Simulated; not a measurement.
A periodic structure is given below.

```cif
data_structure
_symmetry_space_group_name_H-M 'P 1'
_symmetry_Int_Tables_number 1
_cell_length_a 2.9910
_cell_length_b 2.9910
_cell_length_c 23.3960
_cell_angle_alpha 90.000
_cell_angle_beta 90.000
_cell_angle_gamma 120.000
_cell_volume 181.26
loop_
_atom_site_label
_atom_site_type_symbol
_atom_site_fract_x
_atom_site_fract_y
_atom_site_fract_z
_atom_site_occupancy
Ti1 Ti 0.00000 0.00000 0.15470 1
Ti2 Ti 0.00000 0.00000 0.65470 1
Ti3 Ti 0.00000 0.00000 0.34530 1
Ti4 Ti 0.00000 0.00000 0.84530 1
Ti5 Ti 0.33333 0.66667 0.05420 1
Ti6 Ti 0.66667 0.33333 0.55420 1
Ti7 Ti 0.33333 0.66667 0.44580 1
Ti8 Ti 0.66667 0.33333 0.94580 1
Al1 Al 0.33333 0.66667 0.25000 1
Al2 Al 0.66667 0.33333 0.75000 1
N1 N 0.00000 0.00000 0.00000 1
N2 N 0.00000 0.00000 0.50000 1
N3 N 0.66667 0.33333 0.10496 1
N4 N 0.33333 0.66667 0.60496 1
N5 N 0.66667 0.33333 0.39504 1
N6 N 0.33333 0.66667 0.89504 1
```

### What does this file describe?

The material is Ti4AlN3. The atoms follow space group P6_3/mmc (No. 194); the Bravais lattice is primitive hexagonal. The cell comprises 2 formula units: 8 Ti, 2 Al, 6 N.

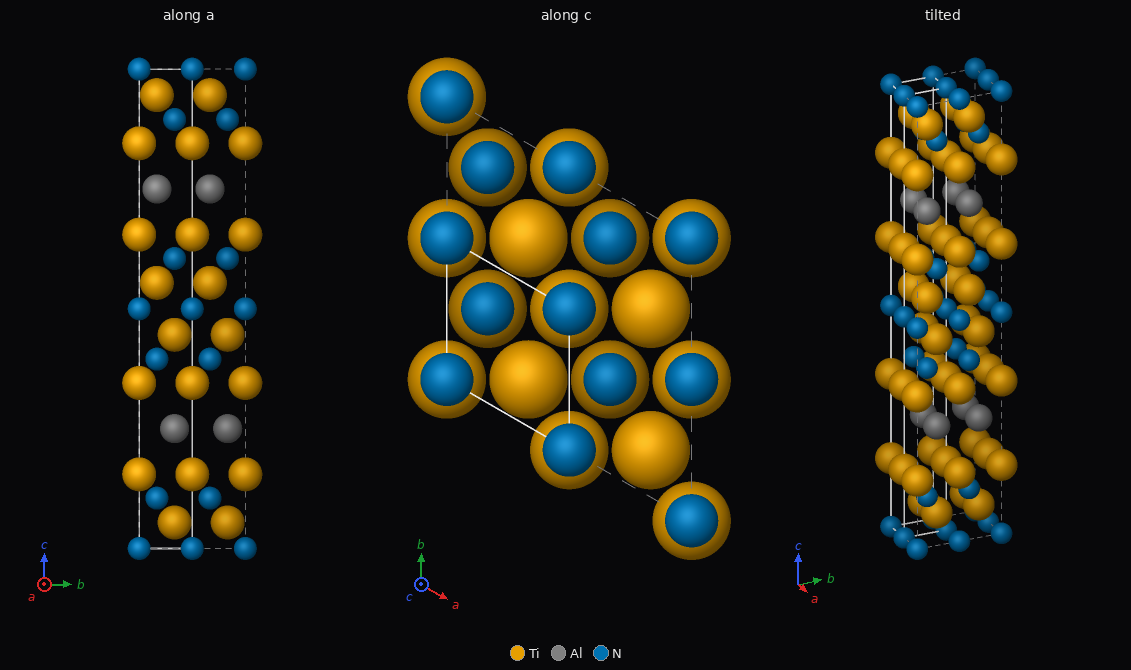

Structure drawing (spheres-only), viewed along the a axis, along the c axis and slightly off an axis. A 2×2×1 array of cells is drawn; the conventional unit cell has the solid edges.

Its origin is a structure as deposited in the Crystallography Open Database. Earlier steps of the study, as a rule a relaxation of our own, may have changed the cell and positions, so they can lie some per cent off the listed ones. It was run through an electronic-structure code as a DFT input.

A run of the PBE single point behind this (16 atoms in its input) needed 11 s of wall time on 4 threads of Intel Xeon at 2.7 GHz, with a peak memory of 0.79 GiB. The command was `dft run input.yaml --threads 4 --pin off --max-ram 10240MiB --backend cpu --events-out ev --progress --plain --runs-dir out`. The host was shared, so the time is rough. The program was a development build.
